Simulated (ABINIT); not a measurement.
System: TePb (space group Pm-3m).

How it was computed, with ABINIT 10.8.3: plane-wave DFT, no spin polarisation; energies at scaled volumes of the given cell, shape and fractions fixed, counted from the fit's minimum, third-order Birch-Murnaghan fit. All runs: no spin polarisation.

- k mesh: 7×7×7
- occupations: Fermi–Dirac
- smearing width: 0.05 eV
- potentials: JTH PAW PBE v2.0

Settings that differ: PBE: wave cutoff 626 eV; RPBE: wave cutoff 599 eV.

Predict the pressure against volume, with one curve for each functional. The cases: PBE; RPBE.

The fitted equilibrium volumes, smallest first, are PBE 32.033, RPBE 33.300 Å³/atom. The fitted bulk moduli, smallest first, are RPBE 36.5, PBE 40.4 GPa. For PBE, the pressure falls from 2.74 GPa at volume 30.13 Å³/atom to −2.15 GPa at 33.98 Å³/atom, and changes sign near 32.01 Å³/atom. For RPBE, the pressure falls from 4.42 GPa at volume 30.13 Å³/atom to −0.71 GPa at 33.98 Å³/atom, and changes sign near 33.30 Å³/atom.

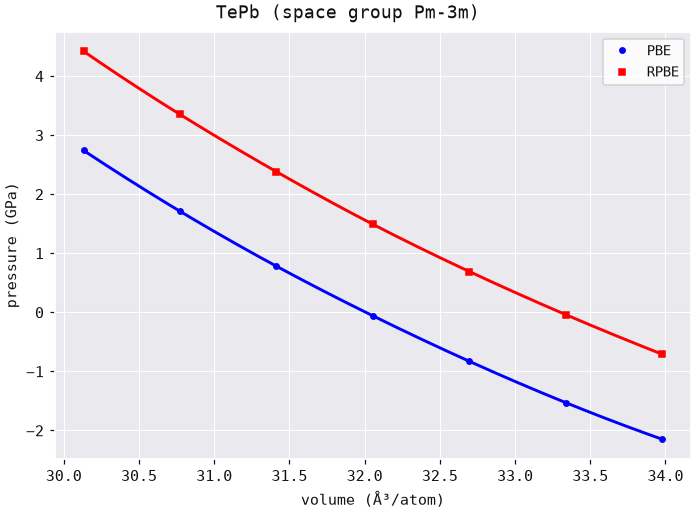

Keep in mind: pressures at fixed basis lie under the slope of the energies; spin-orbit coupling left out, heavy elements.

Wall times with 2 atoms in the input: PBE equation of state, 97 s on one thread of Arm Neoverse V2; RPBE equation of state, 1.8 min on one thread of Arm Neoverse V1. Launch command: `abinit run.abi > log 2>&1`. This isn't a like-for-like benchmark. The hosts were shared with other jobs, which can slow a run.
